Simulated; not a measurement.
## Two runs on ZrS2

System: ZrS2 (3 atoms in the cell).
Method of run 1: DFT PBE, scalar-relativistic, plane waves, PAW; levels and slopes on a dense k mesh at the converged density, no spin polarisation.

The structure derives from a Materials Project entry. Text and figures count atoms from 1; the logs count them from 0 in places.

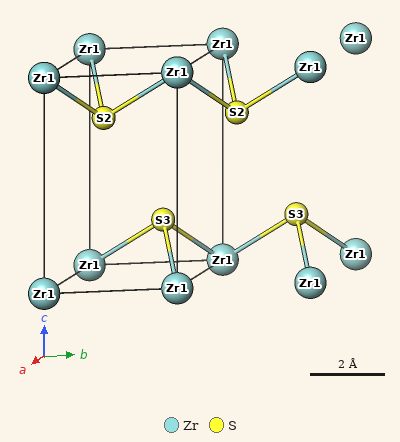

The structure as given in the input (ball-and-stick view of the cell of the calculation, repeated 1 × 2 × 1, seen slightly off an axis; atoms are numbered from 1 in the order of the input). Near neighbours in the crystal (not all of them lie inside the picture): Zr has 6 S at 2.57 Å; S has 3 Zr at 2.57 Å.

## The input, run 1
```yaml
crystal:
  lattice:
    - [3.69138255, 0.0, 0.0]
    - [-1.84569127, 3.19683106, 0.0]
    - [0.0, 0.0, 6.04107701]
  atoms:
    - { symbol: Zr, position: [0.0, 0.0, 0.0] }
    - { symbol: S, position: [0.66666667, 0.33333333, 0.76209003] }
    - { symbol: S, position: [0.33333333, 0.66666667, 0.23790997] }
basis:
  ecutwfc: 420
kpoints:
  mp_grid: { grid: [12, 12, 8] }
hamiltonian:
  xc: pbe
scf:
  occupations: { method: gaussian, width: 0.05 }
output:
  forces: true
  eigenvalues: true
  eigenstates:
    nscf_kmesh: { grid: [24, 24, 14] }
    top_band: c6
    de_dk: true
    localisation: true
  stress: true
checkpoint:
  write: ck
  compress: false
  write_wavefunctions: false
  write_every: 100000
```

Launched with:
```bash
dft run input.yaml --threads 2 --pin off --max-ram 5120MiB --backend cpu --events-out ev --progress --plain --runs-dir out
```

Hardware: 2 threads of Arm Neoverse N1, 98 GiB of memory available, shared host.

## Output, shortened to warnings, some set-up lines, iterations and results (run 1)
```
Basis set: ecut = 420 eV, 1389 PW (Γ), exchange–correlation on 50×50×90 points (8 copies of the dense FFT grid, shifted against one another)
Symmetry: 12 space group operations
k-points: 131 of 1152
Initial density: superposition of atomic densities (neutral atoms: chi_scale 0, normalization atom), corrected by the library's trained network
[...]
SCF iter   1: F=—  HF=-5992.637925 eV  |F-HF|=—  |Δ(HF+E_count)|=         —  Δρ=1.28e-3  dr2=1.83e-3  ethr=1.77e-3  ⟨swp⟩=5.6  Hψ=11600  notcnv=0
SCF iter   2: F=—  HF=-5992.637175 eV  |F-HF|=—  |Δ(HF+E_count)|=   7.50e-4  Δρ=6.60e-4  dr2=3.40e-4  ethr=7.60e-6  ⟨swp⟩=2.1  Hψ=4124  notcnv=0
SCF iter   3: F=—  HF=-5992.637384 eV  |F-HF|=—  |Δ(HF+E_count)|=   2.09e-4  Δρ=1.82e-4  dr2=2.49e-5  ethr=1.41e-6  ⟨swp⟩=2.0  Hψ=2882  notcnv=0
SCF iter   4: F=—  HF=-5992.637404 eV  |F-HF|=—  |Δ(HF+E_count)|=   1.99e-5  Δρ=5.67e-5  dr2=3.41e-6  ethr=1.04e-7  ⟨swp⟩=2.0  Hψ=2837  notcnv=0
SCF iter   5: F=—  HF=-5992.637405 eV  |F-HF|=—  |Δ(HF+E_count)|=   1.60e-6  Δρ=1.27e-5  dr2=2.03e-7  ethr=1.42e-8  ⟨swp⟩=2.0  Hψ=3020  notcnv=0
SCF iter   6: F=—  HF=-5992.637407 eV  |F-HF|=—  |Δ(HF+E_count)|=   1.23e-6  Δρ=4.17e-6  dr2=2.46e-8  ethr=8.46e-10  ⟨swp⟩=2.0  Hψ=3060  notcnv=0
SCF iter   7: F=—  HF=-5992.637407 eV  |F-HF|=—  |Δ(HF+E_count)|=   1.62e-8  Δρ=9.82e-7  dr2=1.59e-9  ethr=1.02e-10  ⟨swp⟩=2.0  Hψ=2885  notcnv=0
SCF iter   8: F=—  HF=-5992.637407 eV  |F-HF|=—  |Δ(HF+E_count)|=   3.14e-9  Δρ=3.14e-7  dr2=1.71e-10  ethr=6.63e-12  ⟨swp⟩=2.0  Hψ=2968  notcnv=0
SCF iter   9: F=-5992.637407 eV  HF=-5992.637407 eV  |F-HF|=4.55e-12  |Δ(HF+E_count)|=  2.76e-10  Δρ=3.97e-8  dr2=2.09e-12  ethr=1.00e-12  ⟨swp⟩=4.9  Hψ=10608  notcnv=0
SCF 1 converged in 9 iterations: F = -5992.637407 eV  dr2 = 2.09e-12
NSCF: frozen V_eff on 776 k-points
SCF converged after 9 iterations
Free energy (F): -5992.637407 eV
Harris-Foulkes:  -5992.637407 eV  (|F-HF|=4.55e-12)
Internal energy: -5992.637407 eV  (E = F + TS)
E sigma→0 (E₀):  -5992.637407 eV
Fermi energy:    6.945439 eV
--- Per-component energies (eV) ---
  E_band       = -178.971403
  E_kinetic    = 546.012917
  E_local      = -1385.232518  (includes V_loc(G=0)·N_el)
  E_nonlocal   = 134.539580
  E_hartree    = 490.749929
  E_xc         = -356.631329
  E_vxc        = -366.632673  (∫ρ·V_xc dr)
  E_paw        = -4153.792733  (= ΣΔE_a)
  E_vpaw       = -89.158567  (= ΣTr[D̂ρ^β])
  E_aug_tail   = 0.000027  (compensation charges beyond the density's cutoff)
  E_ewald      = -1268.283280
  E_smearing   = -0.000000  (= −TS)
  E_closure    = -0.000000  (closes the sum)
  Σ components = -5992.637407   (vs F -5992.637407, Δ=0.00e0)
--- Forces (eV/Å), atoms counted from 1 ---
  atom   1  Zr     0.00000000    -0.00000000     0.00000000
  atom   2  S     -0.00000000     0.00000000    -0.04623800
  atom   3  S      0.00000000    -0.00000000     0.04623800
  max |Σ_I F_I| component: 4.63e-17 eV/Å
--- Stress (GPa, compression-positive) ---
        0.108250      -0.000000      -0.000000
        0.000000       0.108250       0.000000
       -0.000000       0.000000       1.203005
  P = ⅓ Tr σ = 0.4732 GPa (4.732 kbar)
--- Fermi surface from the table of eigenstates not read: on its mesh, or on one of the eight of every second point, the electrons fill whole bands (an insulator's do; a metal wants a denser output.eigenstates.nscf_kmesh) ---
```

For run 2 the input was changed thus:
```diff
-    nscf_kmesh: { grid: [24, 24, 14] }
-    top_band: c6
+    nscf_kmesh: { grid: [24, 24, 10] }
+    top_band: c12
+magnetization:
+  noncollinear: true
+  spin_orbit: true
```

How does run 2 compare with run 1?

Spin–orbit coupling is switched on. The total energies belong to different models, so their difference says nothing on which is more stable or more accurate.

## Output, shortened to warnings, some set-up lines, iterations and results (run 2)
```
Basis set: ecut = 420 eV, 1389 PW (Γ), exchange–correlation on 50×50×90 points (8 copies of the dense FFT grid, shifted against one another)
Symmetry: 12 space group operations + 12 with time reversal
k-points: 131 of 1152
Initial density: superposition of atomic densities (chi_scale 0.1, normalization cell, long waves kept (reshape's long-wave potential 0.07 eV rms))
[...]
SCF iter   1: F=—  HF=-5994.544885 eV  |F-HF|=—  |Δ(HF+E_count)|=         —  Δρ=4.50e-2  dr2=4.82e0  dr2_m=0.00e0 (ungated)  ethr=3.10e-3  |M|=0.00e0 ∫|m|=0.00e0 μB  …
SCF iter   2: F=—  HF=-5993.893988 eV  |F-HF|=—  |Δ(HF+E_count)|=   6.51e-1  Δρ=2.84e-2  dr2=1.72e0  dr2_m=0.00e0 (ungated)  ethr=3.10e-3  |M|=0.00e0 ∫|m|=0.00e0 μB  …
SCF iter   3: F=—  HF=-5993.516206 eV  |F-HF|=—  |Δ(HF+E_count)|=   3.78e-1  Δρ=9.04e-3  dr2=1.24e-1  dr2_m=0.00e0 (ungated)  ethr=3.10e-3  |M|=0.00e0 ∫|m|=0.00e0 μB  …
SCF iter   4: F=—  HF=-5993.499240 eV  |F-HF|=—  |Δ(HF+E_count)|=   1.70e-2  Δρ=3.51e-3  dr2=1.17e-2  dr2_m=0.00e0 (ungated)  ethr=5.18e-4  |M|=0.00e0 ∫|m|=0.00e0 μB  …
SCF iter   5: F=—  HF=-5993.503011 eV  |F-HF|=—  |Δ(HF+E_count)|=   3.77e-3  Δρ=7.28e-4  dr2=5.94e-4  dr2_m=0.00e0 (ungated)  ethr=4.86e-5  |M|=0.00e0 ∫|m|=0.00e0 μB  …
SCF iter   6: F=—  HF=-5993.503987 eV  |F-HF|=—  |Δ(HF+E_count)|=   9.76e-4  Δρ=1.68e-4  dr2=2.42e-5  dr2_m=0.00e0 (ungated)  ethr=2.47e-6  |M|=0.00e0 ∫|m|=0.00e0 μB  …
SCF iter   7: F=—  HF=-5993.504029 eV  |F-HF|=—  |Δ(HF+E_count)|=   4.16e-5  Δρ=3.46e-5  dr2=1.18e-6  dr2_m=0.00e0 (ungated)  ethr=1.01e-7  |M|=0.00e0 ∫|m|=0.00e0 μB  …
SCF iter   8: F=—  HF=-5993.504033 eV  |F-HF|=—  |Δ(HF+E_count)|=   4.33e-6  Δρ=7.67e-6  dr2=6.32e-8  dr2_m=0.00e0 (ungated)  ethr=4.91e-9  |M|=0.00e0 ∫|m|=0.00e0 μB  …
SCF iter   9: F=—  HF=-5993.504033 eV  |F-HF|=—  |Δ(HF+E_count)|=   1.31e-7  Δρ=1.51e-6  dr2=1.99e-9  dr2_m=0.00e0 (ungated)  ethr=2.63e-10  |M|=0.00e0 ∫|m|=0.00e0 μB  …
SCF iter  10: F=—  HF=-5993.504033 eV  |F-HF|=—  |Δ(HF+E_count)|=   5.06e-9  Δρ=4.10e-7  dr2=2.37e-10  dr2_m=0.00e0 (ungated)  ethr=8.28e-12  |M|=0.00e0 ∫|m|=0.00e0 μB  …
SCF iter  11: F=-5993.504033 eV  HF=-5993.504033 eV  |F-HF|=1.27e-11  |Δ(HF+E_count)|=  1.97e-10  Δρ=8.77e-8  dr2=5.33e-12  dr2_m=0.00e0 (ungated)  ethr=1.00e-12  |M|=0.00e0 …
SCF 1 converged in 11 iterations: F = -5993.504033 eV  dr2 = 5.33e-12
NSCF: frozen V_eff on 558 k-points
SCF converged after 11 iterations
Magnetization: |M| = 0.0000 μB,  M = (+0.0000, +0.0000, +0.0000) μB
Absolute magnetization: 0.0000 μB (∫|m|)
  site 0: m = (+0.0000, +0.0000, +0.0000) μB, |m| = 0.0000 μB  (R = 1.06 Å)
  site 1: m = (+0.0000, +0.0000, +0.0000) μB, |m| = 0.0000 μB  (R = 1.06 Å)
  site 2: m = (+0.0000, +0.0000, +0.0000) μB, |m| = 0.0000 μB  (R = 1.06 Å)
Free energy (F): -5993.504033 eV
Harris-Foulkes:  -5993.504033 eV  (|F-HF|=1.27e-11)
Internal energy: -5993.504033 eV  (E = F + TS)
E sigma→0 (E₀):  -5993.504033 eV
Fermi energy:    6.948243 eV
--- Per-component energies (eV) ---
  E_band       = -179.097851
  E_kinetic    = 545.914518
  E_local      = -1385.281150  (includes V_loc(G=0)·N_el)
  E_nonlocal   = 134.605739
  E_hartree    = 490.768928
  E_xc         = -356.571935
  E_vxc        = -366.568367  (∫ρ·V_xc dr)
  E_paw        = -4154.656882  (= ΣΔE_a)
  E_vpaw       = -89.306489  (= ΣTr[D̂ρ^β])
  E_aug_tail   = 0.000027  (compensation charges beyond the density's cutoff)
  E_ewald      = -1268.283280
  E_smearing   = -0.000000  (= −TS)
  E_closure    = 0.000000  (closes the sum)
  Σ components = -5993.504033   (vs F -5993.504033, Δ=0.00e0)
--- Forces (eV/Å), atoms counted from 1 ---
  atom   1  Zr    -0.00000000     0.00000000     0.00000000
  atom   2  S     -0.00000000     0.00000000    -0.04626931
  atom   3  S      0.00000000    -0.00000000     0.04626931
  max |Σ_I F_I| component: 2.31e-17 eV/Å
--- Stress (GPa, compression-positive) ---
        0.105140       0.000000      -0.000000
        0.000000       0.105140       0.000000
       -0.000000       0.000000       1.203287
  P = ⅓ Tr σ = 0.4712 GPa (4.712 kbar)
--- Fermi surface from the table of eigenstates not read: on its mesh, or on one of the eight of every second point, the electrons fill whole bands (an insulator's do; a metal wants a denser output.eigenstates.nscf_kmesh) ---
```

## The two runs side by side

| quantity | run 1 | run 2 |
| --- | --- | --- |
| outcome | converged | converged |
| free energy per atom (eV) | −1997.5458 | −1997.8347 |
| gap on the mesh (eV) | 1.04 | 1.03 |
| pressure (GPa) | 0.47 | 0.47 |
| largest force (eV/Å) | 0.046 | 0.046 |
| irreducible k-points | 131 | 131 |
| plane waves at Γ | 1389 | 1389 |
| net moment of the cell (μB) | – | 0.00 |
| absolute moment of the cell (μB) | – | 0.00 |

Cost: of two timed runs behind this (inputs of 3 atoms), the shorter took 46 s of wall time and the longer 1.7 min, on 2 threads of Arm Neoverse N1 or Intel Xeon 6975P-C (Granite Rapids). The machines were shared, and the program was a development build.
